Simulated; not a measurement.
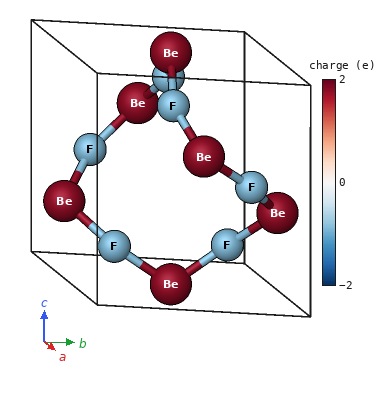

The figure gives a ball-and-stick picture of the atoms, viewed slightly off an axis. The edges of the simulation cell are marked. The atoms of this BeF₂ cell are coloured by their Bader charge.

All computed values are from the program, DFT, PAW plane waves, PBE. Settings: wavefunction cutoff 420 eV, a 6×6×5 mesh of k-points, Fermi-Dirac smearing of 0.1 eV, no spin polarisation.

Question: Which element is the most positive, and which the most negative?

Answer: Most positive: Be; most negative: F. Charges: about Be +1.8 e; F -0.9 e.

The model is a structure as deposited in the Crystallography Open Database, scaled to 97.3 % of the listed volume; its atoms and cell weren't optimised. It went into a calculation with the program.

Timing: the run behind this (9 atoms in its input) took 72 s (wall time) on one thread (processor not recorded). The program was a development build.
